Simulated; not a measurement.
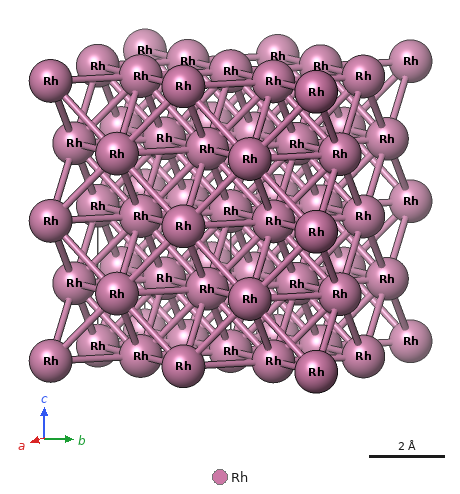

Reference structure: a crystal of Rh (set up in Fm-3m) in its unrelaxed database cell. A ball-and-stick model of the conventional cell (4 times the calculation's cell), repeated 2 × 2 × 2 with one cell outlined, seen slightly off an axis. Lengths and directions refer to the drawn axes.

Level of theory: DFT PBE, scalar-relativistic, plane waves, PAW. (plane-wave cutoff 420 eV; occupations gaussian; smearing width 0.1 eV; no spin polarisation) The k-mesh is chosen for each cell (18×18×18, 16×16×16).

Now this is done to it. The cell is strained by −1.8 % along b and +1.2 % across it (volume +0.6 %), the atoms keeping their fractional coordinates. No relaxation follows.

Question: Predict the response.

Answer: Near-neighbour distances before and after: Rh–Rh 2.684 → 2.676 to 2.716 Å. The space group (tolerance 0.01 Å) goes from Fm-3m (No. 225) to I4/mmm (No. 139). Pressure: 7.4 GPa before, 5.9 GPa after. The principal stresses (compression positive) are 10.7 GPa along b and 3.6 GPa across it. All forces vanish by symmetry.

The changed structure in the same view:

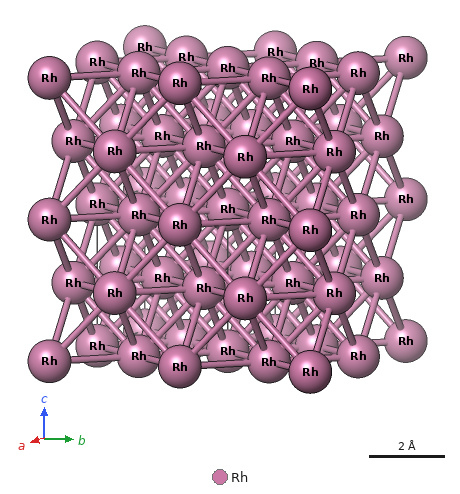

Run times: of two timed runs behind this (PBE single point), the shorter needed 2.2 s of wall time and the longer 4.2 s, on one thread of Intel Xeon Platinum 8259CL (Skylake/Cascade Lake) or Intel Xeon Platinum 8488C (Sapphire Rapids). The hosts were shared with other jobs. The program was a development build.
